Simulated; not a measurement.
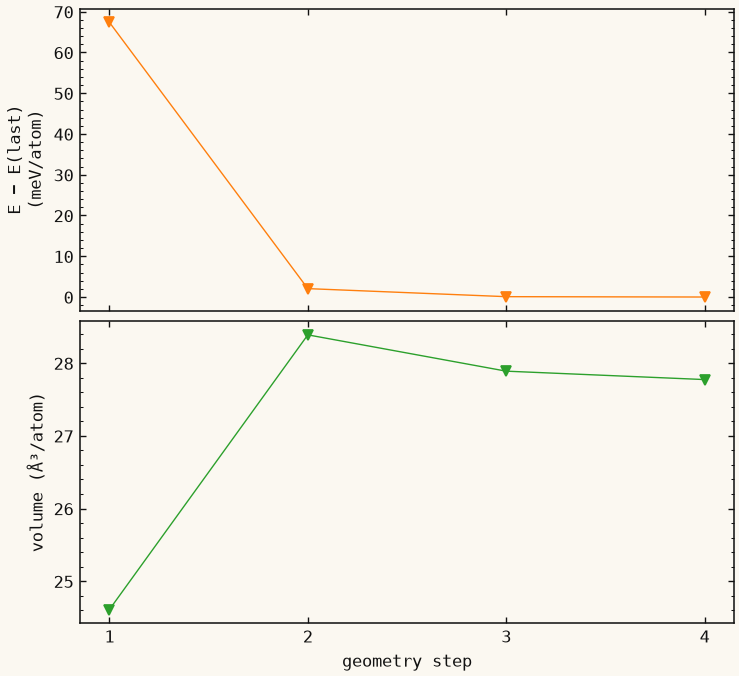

History of a geometry optimisation. The run: SnSe (Fm-3m, 2 atoms in the cell), by DFT PBE, scalar-relativistic, plane waves, PAW; cutoff 420 eV, 8×8×8 k-mesh, Gaussian smearing of 0.02 eV. Atoms and cell relax. A closing SCF on a freshly chosen basis isn't drawn.

The optimisation met its thresholds at geometry 4, counting the start as the first. The energy fell by about 67 meV/atom from the first step to the last. All forces vanish by symmetry, so only the cell moves. The volume grows from 24.6 to 27.8 Å³ per atom (+13 %), overshooting to 28.4 at step 2.

The PBE cell relaxation behind this (2 atoms in its input) needed 3.5 s (wall time) on one thread (processor not recorded). The program was a development build.
